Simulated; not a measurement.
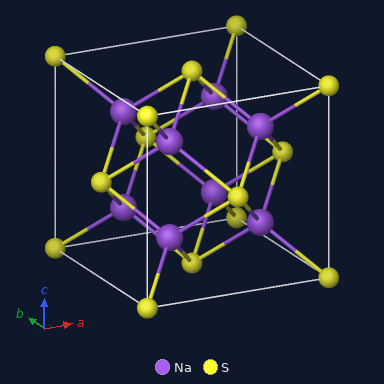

System: Na₂S, space group Fm-3m (No. 225). The picture shows the conventional cell.

The given structure:
```cif
data_structure
_symmetry_space_group_name_H-M 'P 1'
_symmetry_Int_Tables_number 1
_cell_length_a 4.5068
_cell_length_b 4.5068
_cell_length_c 4.5068
_cell_angle_alpha 60.000
_cell_angle_beta 60.000
_cell_angle_gamma 60.000
_cell_volume 64.73
loop_
_atom_site_label
_atom_site_type_symbol
_atom_site_fract_x
_atom_site_fract_y
_atom_site_fract_z
_atom_site_occupancy
Na1 Na 0.25000 0.25000 0.25000 1
Na2 Na 0.75000 0.75000 0.75000 1
S1 S 0.00000 0.00000 0.00000 1
```

Calculation: infrared-active and silent optical phonons at the zone centre of an insulator with atoms at rest in the given cell, intensity summed over the level, zero macroscopic field, imaginary frequencies are negative; PAW. Level: PBEsol, no spin polarisation.

wave cutoff 420 eV; k mesh 8×8×8; occupations fixed; pressure 2 GPa.

Describe the result: the infrared spectrum of the zone-centre phonons.

The strongest infrared line is at 229.7 cm⁻¹, the only infrared-active level.

```json
{"frequency (cm⁻¹)": "204.1", "degeneracy": "3", "infrared ((D/Å)²/amu)": "0"}
{"frequency (cm⁻¹)": "229.7", "degeneracy": "3", "infrared ((D/Å)²/amu)": "12.9"}
```

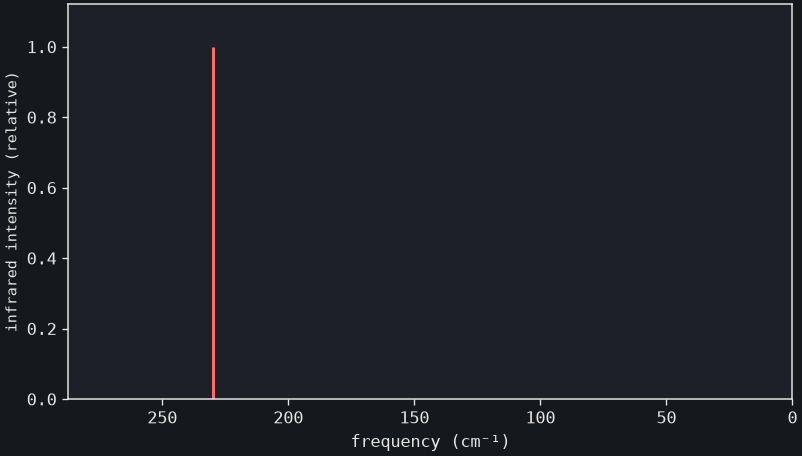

The spectrum is scaled to its strongest line. These are zero-field (TO) frequencies; inactive modes don't show.

Cost: the PBEsol phonon run behind this took 76 s (wall time) on one thread of Arm Neoverse V2, with a peak memory of 0.6 GiB. Command: `dft run input.yaml --threads 1 --pin off --max-ram 1228MiB --backend cpu --events-out ev --progress --plain --runs-dir out`. The host was shared, so the time is rough. The program was a development build.
